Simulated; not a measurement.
# Band-structure calculation, with input and output: LaTe

- system: LaTe (Fm-3m, 2 atoms in the cell)
- method: DFT, PBE, all-electron LAPW, non-relativistic, no spin polarisation

The structure derives from an entry of the Crystallography Open Database. It belongs to a series of runs on one base structure; here: no relativity. Figures and captions count atoms from 1; the log counts them from 0 in places.

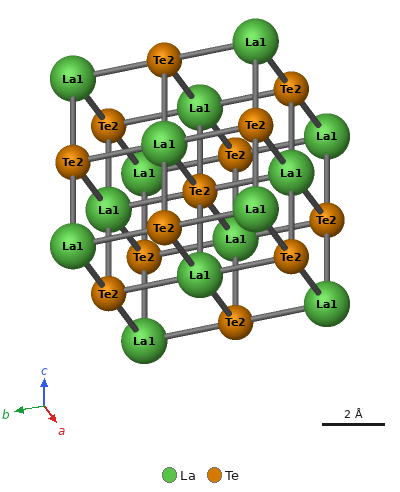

*The structure as given in the input (ball-and-stick view of the cell 4 times as large as that of the calculation, set on its symmetry axes, seen at an oblique angle; atoms are numbered from 1 in the order of the input). An atom can appear more than once, as a periodic image.*

Near neighbours in the periodic cell (some may lie outside the picture): La has 6 Te at 3.21 Å; Te has 6 La at 3.21 Å.

Key numbers

| quantity | value |
| --- | --- |
| outcome | converged |
| space group (tolerance 0.01 Å) | Fm-3m (225) |
| electrons in bands | 53 |
| free energy | −403750.0049 eV |
| Fermi energy | 14.119 eV |
| pressure | 4.51 GPa |
| electronic character | metal |
| largest force (length of the vector) | under 0.001 eV/Å |
| hardware | 1 thread of Intel Xeon (Granite Rapids), 32 GiB of memory available, shared host |
| wall time | 10 s |
| peak memory | 0.4 GiB |

Input file
```yaml
crystal:
  lattice:
    - [0.0, 3.211, 3.211]
    - [3.211, 0.0, 3.211]
    - [3.211, 3.211, 0.0]
  atoms:
    - { symbol: La, position: [0.0, 0.0, 0.0] }
    - { symbol: Te, position: [0.5, 0.5, 0.5] }
kpoints:
  mp_grid: { grid: [10, 10, 10] }
  band_path:
    path:
      - [0.0, 0.0, 0.0]
      - [0.5, 0.0, 0.5]
      - [0.625, 0.25, 0.625]
      - [0.375, 0.375, 0.75]
      - [0.0, 0.0, 0.0]
      - [0.5, 0.5, 0.5]
      - [0.5, 0.25, 0.75]
      - [0.5, 0.0, 0.5]
    npoints: 5
scf:
  occupations: { method: fermi_dirac, width: 0.08 }
hamiltonian:
  xc: pbe
  pseudopotentials:
    kind: all_electron
    lapw: { basis_error: 0.001 }
    relativity: none
output:
  forces: true
  stress: true
  eigenvalues: true
```

Launch command:
```bash
dft run input.yaml --threads 1 --pin off --max-ram 2048MiB --backend cpu --events-out ev --progress --plain --runs-dir out
```

Log
```
LAPW: plane waves up to 6.520 Å⁻¹, error target 1.0e-3 eV per atom; Te in spheres of 1.629 Å, 24 of its electrons in bands, Dirac shells []; La in spheres of 1.582 Å, 29 of its electrons in bands, Dirac shells [] (how accurate: hamiltonian.pseudopotentials.lapw.basis_error, Limitations)
Engine: dft, x86_64-unknown-linux-gnu
Pseudopotentials: kind: all_electron
Pseudopotential: La, LAPW, valence charge 29, lapw/all_electron/none/La, Schrödinger's equation, point nucleus
Pseudopotential: Te, LAPW, valence charge 24, lapw/all_electron/none/Te, Schrödinger's equation, point nucleus
Functional definition: PBE
  parameter kappa = 0.804
  parameter beta = 0.06672455060314922
  exchange = pbe_x(kappa = kappa, mu = beta*pi^2/3)
  correlation = pbe_c(beta = beta)
Crystal: 2 atoms, lattice volume = 66.214 Å³
Basis set: ecut = 161.96777713498605 eV, 331 PW (Γ), exchange–correlation at level 2
Bands: 32, of which v1, the nominal top of the filled ones, is band 27 counted from 1 (26 counted from 0)
Symmetry: 48 space group operations
Space group: Fm-3m (ITA 225), of the structure as read, at distance tolerance 4.0e-5 Å
k-points: 47 of 1000
Non-local potential: La, projectors of the file, none
Non-local potential: Te, projectors of the file, none
Initial density: superposition of atomic densities (chi_scale 0.1, normalization cell, long waves kept (reshape's long-wave potential 0.00 eV rms))
Initial wavefunctions: plane waves of lowest kinetic energy (no species holds an atomic orbital)
Functional: x = pbe(κ = 0.804, μ = 0.2195149727645171), c = pbe(β = 0.06672455060314922)
iter 1 solved again at ethr=2.99e-3 eV; its pass at ethr=1.00e-1 eV (dr2=1.58e0 eV) is discarded
SCF iter   1: F=—  HF=-403751.367398 eV  |F-HF|=—  |Δ(HF+E_count)|=         —  Δρ=3.26e-2  dr2=1.58e0  ethr=2.99e-3  ⟨swp⟩=2.0  Hψ=16967  notcnv=0
automatic band count: the SCF goes on with 37 bands, as 32 were too few: the levels above may hold too much charge
preconditioner: auto → none  [insulator: Δε(μ)=0.867 eV  Ē_g=9.723 eV  σ=0.080 eV  W_gap=0.85  n_scr=14 (ndim 8)  ℏωp=17.7 eV  f_vac=0.000  D(μ)=11.26/eV (n_scr^D=180)  ε∞_Penn≈4.3]
SCF iter   2: F=—  HF=-403754.716858 eV  |F-HF|=—  |Δ(HF+E_count)|=    3.35e0  Δρ=3.76e-2  dr2=2.48e0  ethr=2.99e-3  ⟨swp⟩=3.4  Hψ=5937  notcnv=0
SCF iter   3: F=—  HF=-403750.715290 eV  |F-HF|=—  |Δ(HF+E_count)|=    4.00e0  Δρ=1.58e-2  dr2=4.33e-1  ethr=2.99e-3  ⟨swp⟩=3.0  Hψ=5474  notcnv=0
iter 4 solved again at ethr=2.02e-5 eV; its pass at ethr=8.17e-4 eV (dr2=1.07e-2 eV) is discarded
SCF iter   4: F=—  HF=-403750.009085 eV  |F-HF|=—  |Δ(HF+E_count)|=   7.06e-1  Δρ=3.07e-3  dr2=1.07e-2  ethr=2.02e-5  ⟨swp⟩=2.6  Hψ=9246  notcnv=0
SCF iter   5: F=—  HF=-403750.014707 eV  |F-HF|=—  |Δ(HF+E_count)|=         —  Δρ=2.59e-3  dr2=1.02e-2  ethr=2.02e-5  ⟨swp⟩=2.0  Hψ=5451  notcnv=0
the basis was enlarged: its passes take 87.7 KiB over the memory plan, 1 of 1 planned eigensolver slots
SCF iter   6: F=—  HF=-403750.004947 eV  |F-HF|=—  |Δ(HF+E_count)|=   9.76e-3  Δρ=1.69e-4  dr2=3.83e-5  ethr=1.92e-5  ⟨swp⟩=2.8  Hψ=5515  notcnv=0
SCF iter   7: F=—  HF=-403750.004984 eV  |F-HF|=—  |Δ(HF+E_count)|=   3.71e-5  Δρ=2.57e-4  dr2=1.06e-4  ethr=7.22e-8  ⟨swp⟩=2.9  Hψ=5564  notcnv=0
SCF iter   8: F=—  HF=-403750.004865 eV  |F-HF|=—  |Δ(HF+E_count)|=   1.20e-4  Δρ=5.60e-5  dr2=4.69e-6  ethr=7.22e-8  ⟨swp⟩=3.0  Hψ=5748  notcnv=0
SCF iter   9: F=—  HF=-403750.004857 eV  |F-HF|=—  |Δ(HF+E_count)|=   7.13e-6  Δρ=2.40e-5  dr2=8.90e-7  ethr=8.85e-9  ⟨swp⟩=2.0  Hψ=5447  notcnv=0
SCF iter  10: F=—  HF=-403750.004857 eV  |F-HF|=—  |Δ(HF+E_count)|=   9.64e-7  Δρ=3.66e-6  dr2=2.06e-8  ethr=1.68e-9  ⟨swp⟩=2.2  Hψ=5457  notcnv=0
SCF iter  11: F=-403750.004857 eV  HF=-403750.004857 eV  |F-HF|=5.24e-10  |Δ(HF+E_count)|=   2.46e-8  Δρ=1.83e-7  dr2=5.17e-11  ethr=3.89e-11  ⟨swp⟩=2.9  Hψ=5531  notcnv=0
SCF 1 converged in 11 iterations: F = -403750.004857 eV  dr2 = 5.17e-11
```

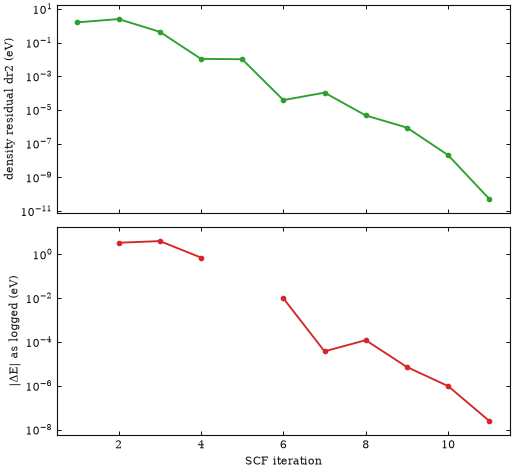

*Convergence of the self-consistent field: density residual dr2 and size of the energy change against the SCF iteration.*

The residual comes down, with one marked jump up, by a factor of about 3, at step 7.

```
NSCF: frozen V_eff on 36 k-points
SCF converged after 11 iterations
Free energy (F): -403750.004857 eV
Harris-Foulkes:  -403750.004857 eV  (|F-HF|=5.24e-10)
Internal energy: -403749.940118 eV  (E = F + TS)
E sigma→0 (E₀):  -403749.972487 eV
Entropy (-TS):   -0.064738 eV (-32.369 meV/atom)
Fermi energy:    14.118811 eV
--- Per-component energies (eV) ---
  E_band       = -3347.681175
  E_kinetic    = 403611.158559
  E_xc         = -10011.003115
  E_electrostatic = -797350.095562  (all electrons and nuclei)
  E_smearing   = -0.064738  (= −TS)
  E_closure    = 0.000000  (closes the sum)
  E_atoms      = -403737.611976  (free atoms, spherical and without spin; not in F)
  Σ components = -403750.004857   (vs F -403750.004857, Δ=0.00e0)
  Basis errors (estimates in eV, not in F): energy 5.3e-4 per atom: plane waves 4.9e-4 (2.7e-4 summed), levels above the bands 2.9e-11, relativity 0.0e0, radial functions 3.8e-5, core shells 5.9e-11; eigenvalues (radial functions only) 1.0e-6; not estimated: angular momenta, meshes, grids; target (lapw.basis_error) 1.0e-3; muffin-tin radii Te 1.629 Å, La 1.582 Å
--- Forces (eV/Å), atoms counted from 1 ---
  atom   1  La    -0.00000000     0.00000000    -0.00000000
  atom   2  Te     0.00000000    -0.00000000    -0.00000000
  max |Σ_I F_I| component: 6.74e-31 eV/Å
--- Stress (GPa, compression-positive) ---
        4.514239      -0.000000       0.000000
       -0.000000       4.514239      -0.000000
        0.000000      -0.000000       4.514239
  P = ⅓ Tr σ = 4.5142 GPa (45.142 kbar)
--- Band table (eV; the first three rows and the last of 47) ---
  k-point 0: bands = ["-222.1831", "-172.0375", "-172.0375", "-172.0375", "-133.3314", "-93.0261", "-93.0261", "-93.0261", "-84.4609", "-84.4609", "-84.4609", "-84.4488", "-84.4488", "-24.9956", "-24.9956", "-24.9750", "-24.9750", "-24.9750", "-14.6746", "-1.3847", "-1.3847", "-1.3847", "3.2577", "12.0930", "12.0930", "12.0930", "14.4535", "14.4535", "14.4535", "14.4702", "14.7642", "14.7642", "14.7642", "15.0745", "15.0745", "15.3061", "15.3061"]
  k-point 1: bands = ["-222.1831", "-172.0375", "-172.0375", "-172.0375", "-133.3314", "-93.0261", "-93.0261", "-93.0261", "-84.4609", "-84.4609", "-84.4609", "-84.4488", "-84.4488", "-24.9956", "-24.9956", "-24.9750", "-24.9750", "-24.9750", "-14.6700", "-1.4518", "-1.3861", "-1.3861", "3.3766", "11.7463", "11.8616", "11.8616", "14.2662", "14.4800", "14.4800", "14.6365", "14.7653", "14.7753", "14.7753", "14.9582", "14.9582", "15.4051", "15.9216"]
  k-point 2: bands = ["-222.1831", "-172.0375", "-172.0375", "-172.0375", "-133.3314", "-93.0261", "-93.0261", "-93.0261", "-84.4609", "-84.4609", "-84.4609", "-84.4488", "-84.4488", "-24.9957", "-24.9957", "-24.9749", "-24.9749", "-24.9749", "-14.6581", "-1.6165", "-1.3895", "-1.3895", "3.6860", "10.9923", "11.3874", "11.3874", "14.2016", "14.5114", "14.5114", "14.7029", "14.7141", "14.7141", "14.7678", "15.2591", "15.2591", "15.6221", "17.0133"]
  k-point 46: bands = ["-222.1831", "-172.0375", "-172.0375", "-172.0375", "-133.3314", "-93.0261", "-93.0261", "-93.0261", "-84.4609", "-84.4609", "-84.4609", "-84.4488", "-84.4488", "-24.9964", "-24.9955", "-24.9749", "-24.9745", "-24.9742", "-14.6087", "-1.6848", "-1.6147", "-1.5914", "3.8655", "10.6368", "11.0618", "11.2086", "14.1003", "14.4582", "14.6123", "14.6286", "14.6610", "14.7260", "14.7766", "15.5129", "16.4370", "17.2644", "17.6621"]
```

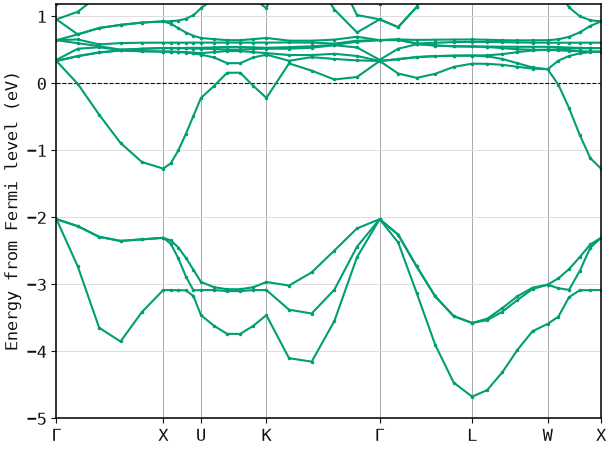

*Band structure along Γ–X–U–K–Γ–L–W–X, with energies from the Fermi level.*

Bands cross the Fermi level: a metal at this level of theory.
